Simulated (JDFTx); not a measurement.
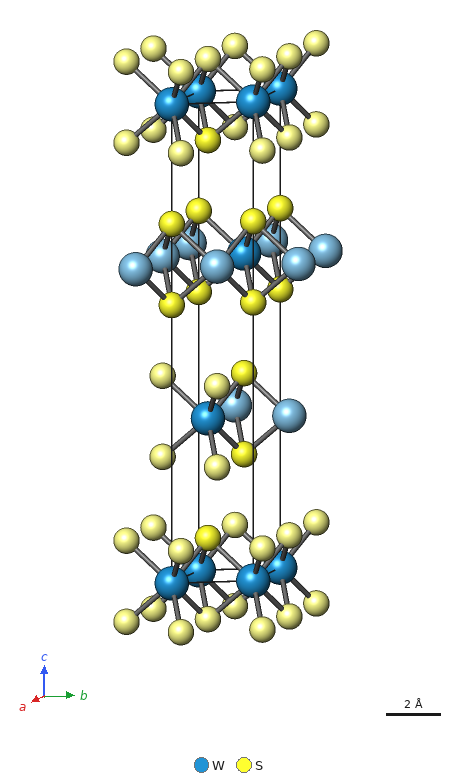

Figure 1. The input geometry (ball-and-stick view of the cell 3 times as large as that of the calculation, set on its symmetry axes, seen slightly off an axis; neighbours outside the cell are drawn fainter). An atom can appear more than once, as a periodic image. Near neighbours in the periodic cell (some may lie outside the picture): W has 6 S at 2.34 to 2.37 Å; S has 3 W at 2.34 to 2.37 Å.

**WS2: single-point calculation at one volume of an equation of state**

- system: WS2 (R3m, 3 atoms in the cell)
- method: Kohn-Sham DFT of a periodic cell, PBEsol, PseudoDojo-SR-PBEsol-0.4.1-standard, no spin polarisation (JDFTx 1.7.0 (patched build))

The structure derives from an entry of the Crystallography Open Database. It belongs to a series of runs on one base structure; here: volume scaled by 0.94.

The program's output
```
*************** JDFTx 1.7.0 (patched build) ***************

Input parsed successfully to the following command list (including defaults):
[... the input with its defaults ...]

---------- Setting up symmetries ----------

Non-trivial transmission matrix:
[   1   0   0  ]
[  -1   1   0  ]
[   0  -1   1  ]
with reduced lattice vectors:
[      5.845930     -2.922965      0.000000  ]
[      0.000000      5.062724     -3.375149  ]
[      0.000000      0.000000     11.409251  ]

Found 12 point-group symmetries of the bravais lattice
Found 6 space-group symmetries with basis
Applied RMS atom displacement 0 bohrs to make symmetries exact.

---------- Initializing the Grid ----------
R =
[      2.92296     -2.92296            0  ]
[      1.68757      1.68757     -3.37515  ]
[      11.4093      11.4093      11.4093  ]
unit cell volume = 337.672
G =
[     1.0748   0.620534    0.18357  ]
[    -1.0748   0.620534    0.18357  ]
[ -2.81769e-17   -1.24107    0.18357  ]
Minimum fftbox size, Smin = [  96  96  96  ]
Chosen fftbox size, S = [  96  96  96  ]

---------- Initializing tighter grid for wavefunction operations ----------
R =
[      2.92296     -2.92296            0  ]
[      1.68757      1.68757     -3.37515  ]
[      11.4093      11.4093      11.4093  ]
unit cell volume = 337.672
G =
[     1.0748   0.620534    0.18357  ]
[    -1.0748   0.620534    0.18357  ]
[ -2.81769e-17   -1.24107    0.18357  ]
Minimum fftbox size, Smin = [  68  68  68  ]
Chosen fftbox size, S = [  70  70  70  ]

---------- Exchange Correlation functional ----------
Initalized PBEsol GGA exchange.
Initalized PBEsol GGA correlation.

---------- Setting up pseudopotentials ----------
Width of ionic core gaussian charges (only for fluid interactions / plotting) set to 0

Reading pseudopotential file 'pseudo/W.upf':
  'W' pseudopotential, 'PBESOL' functional
  Generated using ONCVPSP code by D. R. Hamann
  14 valence electrons, 4 orbitals, 8 projectors, 1001 radial grid points, with lMax = 3
    5S    l: 0   occupation:  2.0   eigenvalue: -2.907164
    5P    l: 1   occupation:  6.0   eigenvalue: -1.588366
    5D    l: 2   occupation:  4.0   eigenvalue: -0.165815
    6S    l: 0   occupation:  2.0   eigenvalue: -0.211168
  Core radius for overlap checks: 2.00 bohrs.

Reading pseudopotential file 'pseudo/S.upf':
  'S' pseudopotential, 'PBESOL' functional
  Generated using ONCVPSP code by D. R. Hamann
  6 valence electrons, 2 orbitals, 6 projectors, 1001 radial grid points, with lMax = 2
    3S    l: 0   occupation:  2.0   eigenvalue: -0.631879
    3P    l: 1   occupation:  4.0   eigenvalue: -0.256451
  Core radius for overlap checks: 1.58 bohrs.

Initialized 2 species with 3 total atoms.

Folded 1 k-points by 10x10x10 to 1000 k-points.

---------- Setting up k-points, bands, fillings ----------
Adding inversion symmetry to k-mesh for non-inversion-symmetric unit cell.
Reduced to 116 k-points under symmetry.
Computing the number of bands and number of electrons
Calculating initial fillings.
nElectrons:  26.000000   nBands: 19   nStates: 116

----- Setting up reduced wavefunction bases (one per k-point) -----
average nbasis = 3629.971 , ideal nbasis = 3629.874

---------- Setting up ewald sum ----------
Optimum gaussian width for ewald sums = 2.564303 bohr.
Real space sum over 2197 unit cells with max indices [  6  6  6  ]
Reciprocal space sum over 6859 terms with max indices [  9  9  9  ]

---------- Allocating electronic variables ----------
Initializing wave functions:  linear combination of atomic orbitals
Note: number of bands (19) exceeds available atomic orbitals (18)
W pseudo-atom occupations:   s ( 2 2 )  p ( 6 )  d ( 4 )
S pseudo-atom occupations:   s ( 2 )  p ( 4 )
	FillingsUpdate:  mu: +0.458893534  nElectrons: 26.000000
LCAOMinimize: Iter:   0  F: -89.4677266983781010  |grad|_K:  2.523e-03  alpha:  1.000e+00
	FillingsUpdate:  mu: +0.479514197  nElectrons: 26.000000
LCAOMinimize: Iter:   1  F: -89.4922104665543969  |grad|_K:  1.068e-03  alpha:  1.267e-01  linmin: -4.875e-01  cgtest:  9.618e-01
LCAOMinimize: Encountered beta<0, resetting CG.
[... 12 lines of inner loops ...]
LCAOMinimize: Iter:   7  F: -89.4981520206881527  |grad|_K:  9.764e-07  alpha:  3.196e-01  linmin: -4.386e-06  cgtest: -6.372e-04
	FillingsUpdate:  mu: +0.503419482  nElectrons: 26.000000
LCAOMinimize: Iter:   8  F: -89.4981520302097806  |grad|_K:  3.089e-07  alpha:  4.771e-01  linmin:  9.714e-05  cgtest: -7.391e-05
LCAOMinimize: Converged (|Delta F|<1.000000e-06 for 2 iters).

-------- Electronic minimization -----------
Will mix electronic density at each iteration.
	FillingsUpdate:  mu: +0.503419482  nElectrons: 26.000000
	FillingsUpdate:  mu: +0.488553660  nElectrons: 26.000000
SCF: Cycle:  0   F: -89.590217119622622   dF: -9.207e-02   |Residual|: 1.814e-01   |deigs|: 7.913e-02
	FillingsUpdate:  mu: +0.488689960  nElectrons: 26.000000
SCF: Cycle:  1   F: -89.676889105244399   dF: -8.667e-02   |Residual|: 8.667e-02   |deigs|: 8.414e-03
	FillingsUpdate:  mu: +0.482874164  nElectrons: 26.000000
SCF: Cycle:  2   F: -89.695883590387012   dF: -1.899e-02   |Residual|: 2.214e-02   |deigs|: 8.752e-03
	FillingsUpdate:  mu: +0.484393224  nElectrons: 26.000000
SCF: Cycle:  3   F: -89.696409666479965   dF: -5.261e-04   |Residual|: 1.326e-02   |deigs|: 2.152e-03
	FillingsUpdate:  mu: +0.485830003  nElectrons: 26.000000
SCF: Cycle:  4   F: -89.696365764541994   dF: +4.390e-05   |Residual|: 5.993e-03   |deigs|: 1.104e-03
	FillingsUpdate:  mu: +0.485579663  nElectrons: 26.000000
SCF: Cycle:  5   F: -89.696470149100136   dF: -1.044e-04   |Residual|: 1.408e-03   |deigs|: 5.501e-04
	FillingsUpdate:  mu: +0.485634163  nElectrons: 26.000000
SCF: Cycle:  6   F: -89.696473809498926   dF: -3.660e-06   |Residual|: 6.630e-04   |deigs|: 1.929e-04
	FillingsUpdate:  mu: +0.485721264  nElectrons: 26.000000
SCF: Cycle:  7   F: -89.696474667420446   dF: -8.579e-07   |Residual|: 1.247e-04   |deigs|: 1.326e-04
	FillingsUpdate:  mu: +0.485740048  nElectrons: 26.000000
SCF: Cycle:  8   F: -89.696474869014921   dF: -2.016e-07   |Residual|: 5.295e-05   |deigs|: 7.451e-05
	FillingsUpdate:  mu: +0.485737434  nElectrons: 26.000000
SCF: Cycle:  9   F: -89.696474956471079   dF: -8.746e-08   |Residual|: 6.124e-05   |deigs|: 7.916e-05
	FillingsUpdate:  mu: +0.485736496  nElectrons: 26.000000
SCF: Cycle: 10   F: -89.696474989964685   dF: -3.349e-08   |Residual|: 5.451e-05   |deigs|: 5.424e-05
	FillingsUpdate:  mu: +0.485739332  nElectrons: 26.000000
SCF: Cycle: 11   F: -89.696475009410747   dF: -1.945e-08   |Residual|: 2.084e-05   |deigs|: 1.012e-04
	FillingsUpdate:  mu: +0.485738444  nElectrons: 26.000000
SCF: Cycle: 12   F: -89.696475015469304   dF: -6.059e-09   |Residual|: 9.264e-06   |deigs|: 5.920e-05
	FillingsUpdate:  mu: +0.485738081  nElectrons: 26.000000
SCF: Cycle: 13   F: -89.696475018286748   dF: -2.817e-09   |Residual|: 4.560e-06   |deigs|: 5.012e-05
	FillingsUpdate:  mu: +0.485738273  nElectrons: 26.000000
SCF: Cycle: 14   F: -89.696475019307542   dF: -1.021e-09   |Residual|: 4.635e-06   |deigs|: 3.564e-05
	FillingsUpdate:  mu: +0.485738333  nElectrons: 26.000000
SCF: Cycle: 15   F: -89.696475019860728   dF: -5.532e-10   |Residual|: 2.804e-06   |deigs|: 5.655e-05
	FillingsUpdate:  mu: +0.485738235  nElectrons: 26.000000
SCF: Cycle: 16   F: -89.696475020072270   dF: -2.115e-10   |Residual|: 5.858e-07   |deigs|: 3.079e-05
SCF: Converged (|Delta E|<1.000000e-09 for 2 iters).

Setting wave functions to eigenvectors of Hamiltonian

# Stress tensor in Cartesian coordinates [Eh/a0^3]:
[ -0.000356071            0            0  ]
[            0 -0.000356071            0  ]
[            0            0 -0.000426919  ]

# Ionic positions in lattice coordinates:
ion W   0.000000000000000   0.000000000000000   0.000000000000000 1
ion S   0.581000000000000   0.581000000000000   0.581000000000000 1
ion S   0.750300000000000   0.750300000000000   0.750300000000000 1

# Forces in Cartesian coordinates:
force W   0.000000000000000   0.000000000000000  -0.013424408659772 1
force S  -0.000000000000002   0.000000000000001  -0.015238602687962 1
force S  -0.000000000000000   0.000000000000003   0.028664190543454 1

# Energy components:
   Eewald =      -61.2127035505005139
       EH =       25.4088683686190144
     Eloc =      -83.3229316994437710
      Enl =       15.7213239002913046
      Exc =      -22.9060146368762894
 Exc_core =        8.2644469535934881
       KE =       28.3505356709811522
-------------------------------------
     Etot =      -89.6964749933356131
       TS =        0.0000000267366578
-------------------------------------
        F =      -89.6964750200722705

IonicMinimize: Iter:   0  F: -89.696475020072270  |grad|_K:  1.171e-02
IonicMinimize: None of the convergence criteria satisfied after 0 iterations.

#--- Lowdin population analysis ---
# oxidation-state W +0.356
# oxidation-state S -0.065 -0.049

Dumping 'run.eigStats' ...
	eMin: -2.271423 at state 110 ( [ +0.400000 +0.400000 +0.400000 ] spin 0 )
	HOMO: +0.470095 at state 115 ( [ +0.500000 +0.500000 +0.500000 ] spin 0 )
	mu  : +0.485738
	LUMO: +0.504669 at state 21 ( [ +0.000000 +0.200000 -0.200000 ] spin 0 )
	eMax: +0.794204 at state 113 ( [ +0.400000 +0.500000 +0.500000 ] spin 0 )
	HOMO-LUMO gap: +0.034573
	Optical gap  : +0.087164 at state 115 ( [ +0.500000 +0.500000 +0.500000 ] spin 0 )
Done!
```

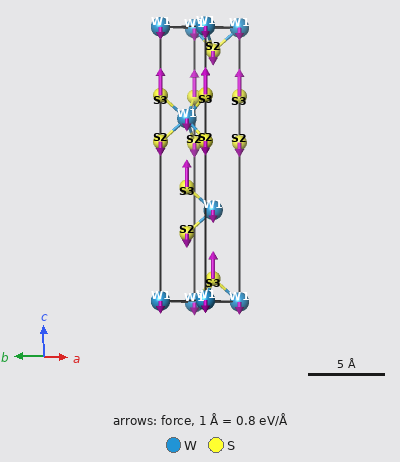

Figure 2. Forces on the atoms as pink arrows (ball-and-stick view of the cell 3 times as large as that of the calculation, set on its symmetry axes, seen at an oblique angle; atoms are numbered from 1 in the order of the input). The largest act on S3 (1.47 eV/Å); S2 (0.78 eV/Å); W1 (0.69 eV/Å). The geometry is not a stationary point of this energy.

The run was set up as follows.

Input file
```
lattice \
    2.9229649989    -2.9229649989     0.0000000000 \
    1.6875746291     1.6875746291    -3.3751492578 \
   11.4092511777    11.4092511777    11.4092511777
coords-type Lattice
ion W      0.0000000000     0.0000000000     0.0000000000 1
ion S      0.5810000000     0.5810000000     0.5810000000 1
ion S      0.7503000000     0.7503000000     0.7503000000 1

ion-species pseudo/W.upf
ion-species pseudo/S.upf
elec-cutoff 37 296
elec-ex-corr gga-PBEsol
kpoint-folding 10 10 10
elec-smearing Fermi 0.0018374661
elec-n-bands 19
electronic-SCF nIterations 100 energyDiffThreshold 1e-09
electronic-minimize nIterations 30 energyDiffThreshold 1e-7
forces-output-coords Cartesian

dump-name run.$VAR
dump End Ecomponents EigStats BandEigs Kpoints Forces Stress
```

Launch command:
```bash
jdftx -c 1 -i WS2.in -o WS2.out
```

Summary

| quantity | value |
| --- | --- |
| outcome | converged |
| space group (tolerance 0.01 Å) | R3m (160) |
| electrons treated | 26 |
| free energy | −2440.7654 eV |
| gap on the k-point mesh | 0.94 eV |
| pressure | 11.17 GPa |
| largest force (length of the vector) | 1.474 eV/Å |
| hardware | 1 thread of Arm Neoverse V2, 24 GiB of memory available, shared host |
| wall time | 31 min |
| peak memory | 0.68 GiB |

Notes

Spin–orbit coupling is left out, which matters for W. The cell is under a pressure of 11.2 GPa at this level, so it is not at its equilibrium volume.
